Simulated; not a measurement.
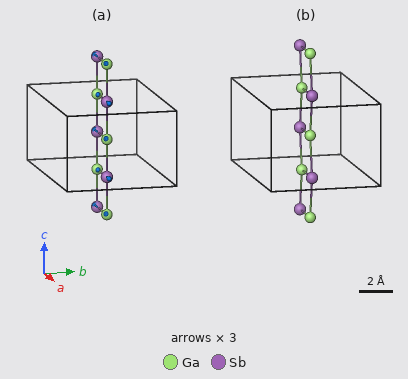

The structure of a wire of composition GaSb before (left) and after (right) a relaxation, at one scale. The blue arrows give the displacements (the part carried along by the change of the cell is left out), magnified 3 times.

A ball-and-stick model of the cell of the calculation, with the vacuum cut short, seen slightly off an axis.

Case: ladder chain of atoms.

All numbers below come from an electronic-structure code, DFT PBEsol, scalar-relativistic, plane waves, PAW. Settings: plane-wave cutoff 420 eV; k-point mesh 1 × 1 × 14; occupations gaussian; smearing width 0.05 eV; collinear spin; cell relaxed at fixed a, b, alpha, beta, gamma; force threshold 0.01 eV/Å; at most 45 steps.

Summarise the run.

Answer. Over 6 accepted moves (7 points after the start) the energy falls by 1.186 eV per cell of the calculation. The largest force component goes from 1.5 to 0.0022 eV/Å. The SCF was repeated once at an unchanged geometry on a basis and grid sized afresh for the cell, which shifted the energy by 2.2 meV per cell of the calculation at most. The largest moves relative to the layer's centre, 0.30 Å, are those of Sb atoms. Largest moves by element: Sb 0.30 Å, Ga 0.17 Å. Along the periodic axis the drawn cell goes c 4.763 → 5.190 Å (+9.0 %). Near-neighbour distances that change, for instance: Ga–Sb 2.382 → 2.637 Å, Ga–Sb 2.501 → 2.625 Å. Bond angles that change, for instance: Sb–Ga–Sb 180.0° → 159.6°, Ga–Sb–Ga 180.0° → 159.6°, Sb–Ga–Sb 90.0° → 100.2°.

Limits of the set-up: the k-point mesh is coarse for a cell with partly filled bands.

The PBEsol cell relaxation behind this (4 atoms in its input) took 1.8 min (wall time) on 2 threads of Arm Neoverse V2, with a peak memory of 0.93 GiB. Launch command: `dft run input.yaml --threads 2 --pin off --max-ram 5120MiB --backend cpu --events-out ev --progress --plain --runs-dir out`. The host was shared with other jobs. The program was a development build.
